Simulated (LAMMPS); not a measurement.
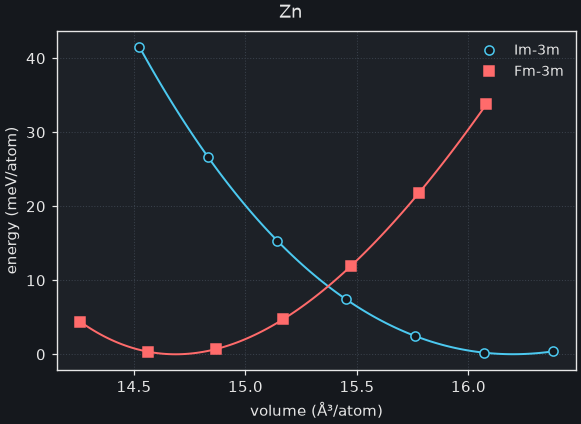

The figure shows the energy against volume, with one curve for each structure, for Zn. Each energy curve has its own zero, so the curves don't rank the structures.

Computed with LAMMPS 22 Jul 2025 update 4: interatomic potential or force field; energies at scaled volumes of the given cell, shape and fractions fixed unless a setting frees them, counted from the fit's minimum, third-order Birch-Murnaghan fit.

Settings that differ: Im-3m: method analytic-bond-order, potentials CdTeZn.bop.table; Fm-3m: method ReaxFF, potentials ffield.reax.ZnOH.

Tabulate the plotted points.

Im-3m:
```
volume (Å³/atom)  energy (meV/atom)
           14.52              41.57
           14.83              26.62
           15.14              15.37
           15.45               7.43
           15.76               2.47
           16.07               0.21
           16.38               0.38
```

Fm-3m:
```
volume (Å³/atom)  energy (meV/atom)
           14.26               4.39
           14.56               0.35
           14.87               0.68
           15.17               4.76
           15.47              11.93
           15.78              21.74
           16.08              33.76
```

Run times: of two timed runs behind this, the shorter needed 0.18 s of wall time and the longer 0.43 s, on one thread of Arm Neoverse V2 or Intel Xeon Platinum 8488C (Sapphire Rapids). Launch command: `lmp -in in.lammps -log none -nocite`. The hosts were shared, so the times are rough.
